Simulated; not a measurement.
System: Cu2O.

```xyz
6
Lattice="3.9544 0.0000 0.0000 0.0000 3.9544 0.0000 0.0000 0.0000 4.4702" Properties=species:S:1:pos:R:3 pbc="T T T"
Cu    0.9886    0.9886    1.1175
Cu    0.9886    2.9658    3.3526
Cu    2.9658    2.9658    1.1175
Cu    2.9658    0.9886    3.3526
O     0.0000    0.0000    0.0000
O     1.9772    1.9772    2.2351
```

Space group P4₂/nnm; changed on purpose from its base cell (strain -0.080 along x and y, +0.040 along z, atoms carried along); computed pressure about 18 GPa in this cell; computed without spin polarisation.

Method: DFT PBE, scalar-relativistic, plane waves, PAW.

Question: Predict the valence pseudo-density and electron localisation function between the atoms.

Answer: Cu–O (1.79 Å): the density is about 0.95 e/Å³ at the midpoint; the ELF peaks at about 0.85 in the valence shell of O, 0.6 Å from its nucleus, and is about 0.25 at the midpoint; no localised pair shows between them.

Question: Metal or insulator at this level of theory?

Answer: It is gapped, with a Kohn–Sham gap of 0.28 eV on the k-point mesh (the band edges may lie off the mesh, which would make the gap smaller).

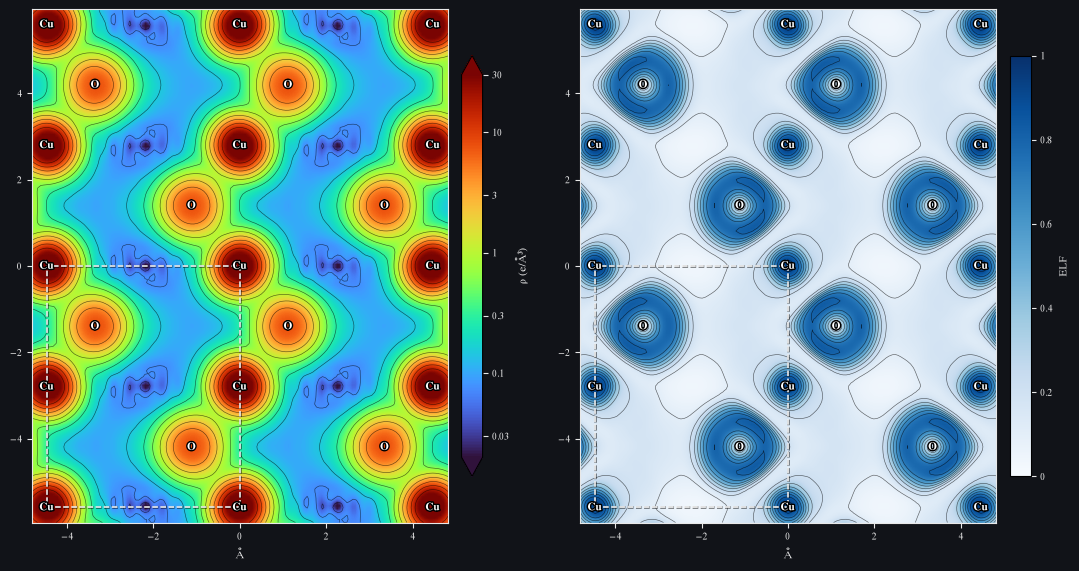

Computed valence pseudo-density and electron localisation function on the (110) plane of the conventional cell, in this order. 

Cost: the PBE single point behind this (6 atoms in its input) took 26 s (wall time) on 2 threads of Intel Xeon at 2.5 GHz (Skylake/Cascade Lake), with a peak memory of 0.5 GiB. Command: `dft run input.yaml --threads 2 --pin off --max-ram 5120MiB --backend cpu --events-out ev --progress --plain --runs-dir out`. The host was shared, so the time is rough. The program was a development build.
